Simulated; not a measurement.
**TaSe$_{2}$: density, localisation and related maps**

Input

```
crystal:
  lattice:
    - [1.7359040624, 1.0022246777, 6.73926787]
    - [-1.7359040624, 1.0022246777, 6.73926787]
    - [0.0, -2.0044493554, 6.73926787]
  atoms:
    - { symbol: Ta, position: [0.99993793, 0.99993793, 0.99993793] }
    - { symbol: Se, position: [0.58417106, 0.58417106, 0.58417106] }
    - { symbol: Se, position: [0.74889101, 0.74889101, 0.74889101] }
hamiltonian:
  xc: pbe
  pseudopotentials: { kind: paw }
kpoints:
  mp_grid: { grid: [9, 9, 9] }
scf:
  occupations: { method: gaussian, width: 0.019 }
output:
  forces: true
  stress: true
  eigenvalues: true
  write_density: true
  write_potential: true
  elf: true
  volumetric_format: npy
```

Run with:

```sh
dft run input.yaml --threads 2 --pin off --max-ram 5632MiB --backend cpu --events-out ev --progress --plain --runs-dir out
```

Below, planes, directions and counts refer to the conventional cell (a = 3.47 Å, b = 3.47 Å, c = 20.22 Å, α = 90.00°, β = 90.00°, γ = 120.00°).

Space group R3m; a structure from a database of computed crystals, not necessarily the ambient phase.

Theory: Kohn-Sham DFT of a periodic cell, PBE, built-in PAW.

In a PAW calculation such maps are meaningful between the atoms, not at the nuclei.

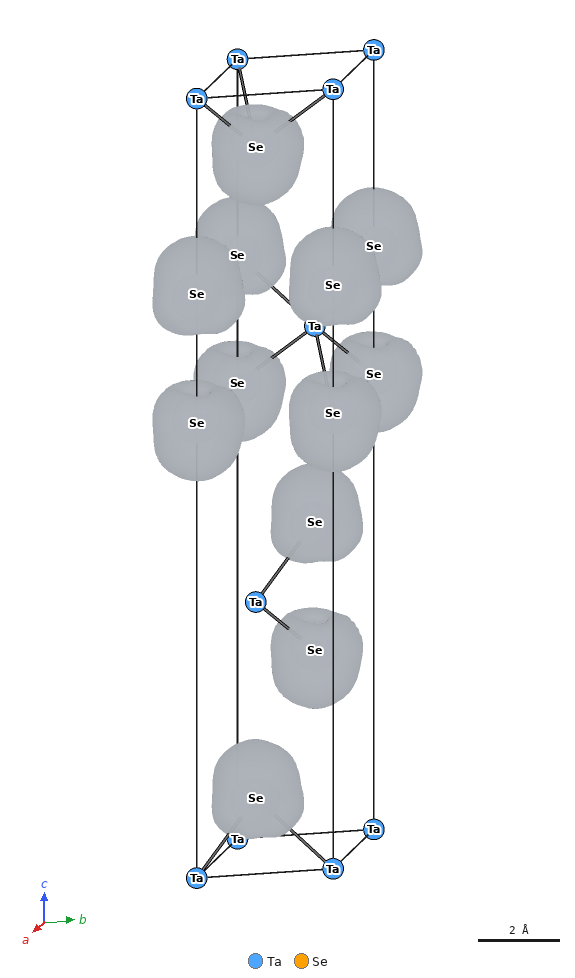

Figure 1. Isosurface of the electron localisation function at 0.7 (grey), seen slightly off an axis. Only the valence region is drawn (cores and ρ < 0.01 e/Å³ removed). Sticks mark near contacts.

> Identify the bonds, lone pairs and shells in this picture.

The ELF exceeds this value in six regions wrapped around Se (the valence shell of each), counted in one cell of 9 atoms. Regions shared between cells count once.


Ta–Se (2.60 Å): the ELF is about 0.55 at the midpoint.

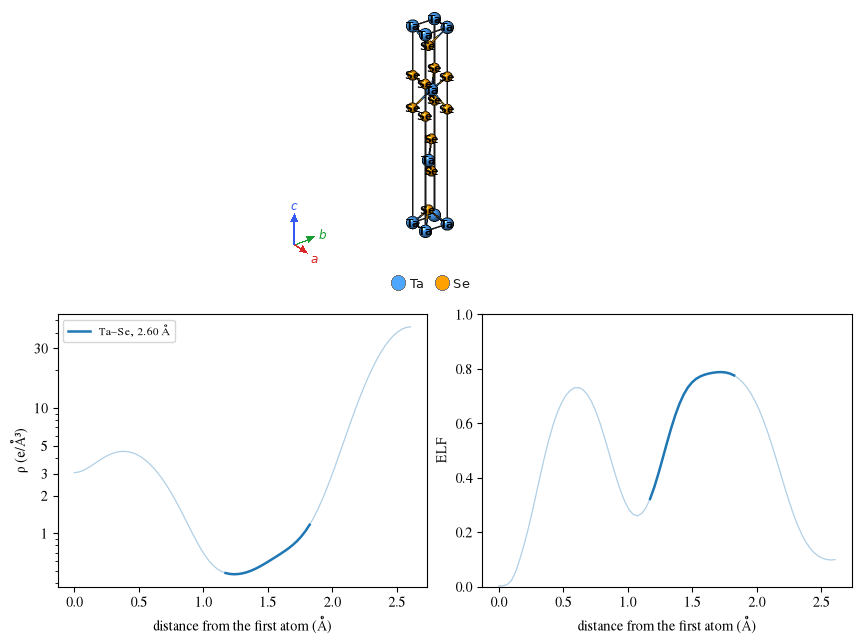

Figure 2. Valence pseudo-density and electron localisation function along straight lines between neighbouring atoms. Thin, pale parts lie inside the atomic spheres. The structure is drawn too.

> What can be read from the curves?

Ta–Se (2.60 Å): ρ at the midpoint is about 0.48 e/Å³; the ELF is about 0.55 at the midpoint.
